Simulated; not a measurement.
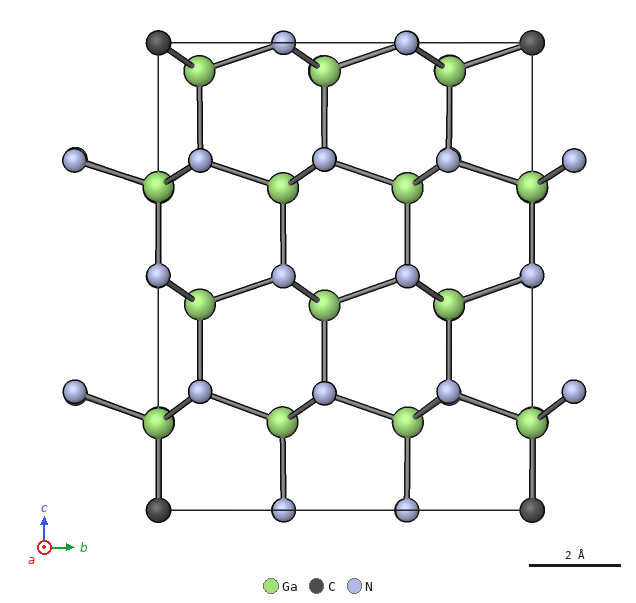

Ball-and-stick representation of a periodic structure, projected along the a axis. One cell (the run's own, in a reduced setting) is framed, with atoms on its boundary repeated. Some atoms of the next cells are drawn as well.

Unit-cell dimensions: a = 6.36 Å, b = 8.41 Å, c = 10.33 Å, α = 90.00°, β = 90.00°, γ = 100.89°.

Pairs joined by sticks: C–Ga up to 2.57 Å, Ga–N up to 2.44 Å (cut-off distances).

The composition is Ga24CN23.

What is the coordination of N?

Answer. Four Ga in a tetrahedral arrangement at about 1.9 to 2.0 Å.

What is the topology of the bonding, in broad terms?

Answer. The bonds build a three-dimensional framework.

Its origin is a structure as deposited in the Crystallography Open Database, repeated into a supercell with a point defect put in. The atoms were relaxed in a fixed cell with DFT, PBE, plane-wave PAW, scalar-relativistic, frozen cores.

At this level of theory the cell isn't at rest (compressed, at 7 GPa), so its distances can differ from those at equilibrium, the more so the softer the solid.

Run time: the run behind this (48 atoms in its input) took 7.4 min of wall time on 4 threads of Intel Xeon Platinum 8259CL (Skylake/Cascade Lake), with a peak memory of 4.7 GiB. The host was shared, so the time is rough. The program was a development build.
